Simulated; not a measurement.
Given this structure:

Space group Fmm2 (No. 42). a = 2.493 Å, b = 5.878 Å, c = 4.301 Å, α = 90.00°, β = 90.00°, γ = 90.00°
```
atom  site  symmetry       x       y       z
   B    4a       mm2  0.5000  0.0000  0.5003
   N    4a       mm2  0.5000  0.0000  0.1664
```

Characterise the structure given above.

The formula is BN. The symmetry is that of Fmm2 (No. 42), on a face-centred orthorhombic lattice. Cell content 4 B, 4 N; Z = 4. The neighbours of B are three N in a trigonal planar arrangement at 1.44 Å. N is coordinated by three B in a trigonal planar arrangement at 1.44 Å. The contacts within bonding distance build BN layers parallel to (010).

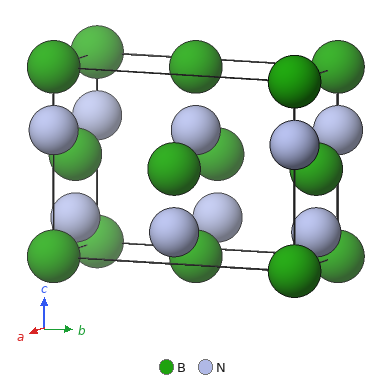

View slightly off an axis, drawn as a spheres-only model. The wireframe shows the conventional unit cell.

Starting structure: a structure listed in the Materials Project. The cell was then strained or its atoms displaced on purpose. A calculation with the program used it as input.

Time and hardware: the PBEsol phonon run behind this took 6.2 min of wall time on one thread of Intel Xeon at 2.5 GHz (Skylake/Cascade Lake), with a peak memory of 1 GiB. The host was shared, and the program was a development build.
